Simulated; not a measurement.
System: TiAl (space group P-6m2).

Method: plane-wave DFT, no spin polarisation; energies at scaled volumes of the given cell, shape and fractions fixed, counted from the fit's minimum, third-order Birch-Murnaghan fit. All runs: no spin polarisation.

- k mesh: 11×11×6
- occupations: Fermi–Dirac
- smearing width: 0.05 eV
- potentials: built-in PAW

Settings that differ: r2SCAN: density cutoff 2000 eV, wave cutoff 500 eV; LDA: density cutoff 1680 eV, wave cutoff 420 eV.

Describe the result: the energy against volume, with one curve for each functional. The cases: r2SCAN; LDA.

The fitted equilibrium volumes, smallest first, are LDA 15.714, r2SCAN 16.495 Å³/atom. The fitted bulk moduli, smallest first, are r2SCAN 113.7, LDA 117.4 GPa.

r2SCAN:
```json
{"volume (Å³/atom)": "15.65", "energy (meV/atom)": "16.50"}
{"volume (Å³/atom)": "15.99", "energy (meV/atom)": "5.83"}
{"volume (Å³/atom)": "16.32", "energy (meV/atom)": "0.67"}
{"volume (Å³/atom)": "16.65", "energy (meV/atom)": "0.53"}
{"volume (Å³/atom)": "16.99", "energy (meV/atom)": "4.96"}
{"volume (Å³/atom)": "17.32", "energy (meV/atom)": "13.55"}
{"volume (Å³/atom)": "17.65", "energy (meV/atom)": "25.91"}
```

LDA:
```json
{"volume (Å³/atom)": "15.65", "energy (meV/atom)": "0.08"}
{"volume (Å³/atom)": "15.99", "energy (meV/atom)": "1.70"}
{"volume (Å³/atom)": "16.32", "energy (meV/atom)": "8.08"}
{"volume (Å³/atom)": "16.65", "energy (meV/atom)": "18.75"}
{"volume (Å³/atom)": "16.99", "energy (meV/atom)": "33.32"}
{"volume (Å³/atom)": "17.32", "energy (meV/atom)": "51.38"}
{"volume (Å³/atom)": "17.65", "energy (meV/atom)": "72.62"}
```

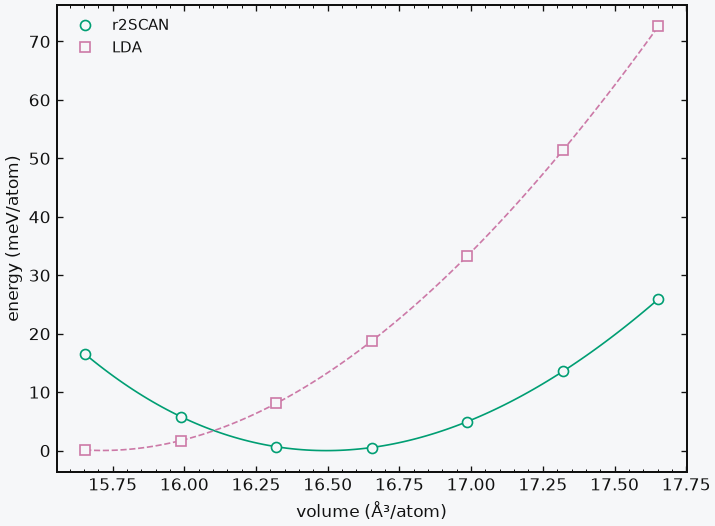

Note: the fit and the printed pressures may not fully agree, or the minimum may lie near the end of the range (LDA); the atomic fractions, and in a volume scan the shape, are frozen while scaling, which makes layered, chain and framework solids too stiff.

Wall-clock times with 2 atoms in the input: LDA single point (7 runs), 1.1 to 1.9 s each; r2SCAN single point (7 runs), 3.1 to 4.1 s each; LDA equation of state, 9.5 s; r2SCAN equation of state, 24 s. They ran on 2 threads of Arm Neoverse V1 or Arm Neoverse V2. This isn't a like-for-like benchmark. The hosts were shared, and the program was a development build.
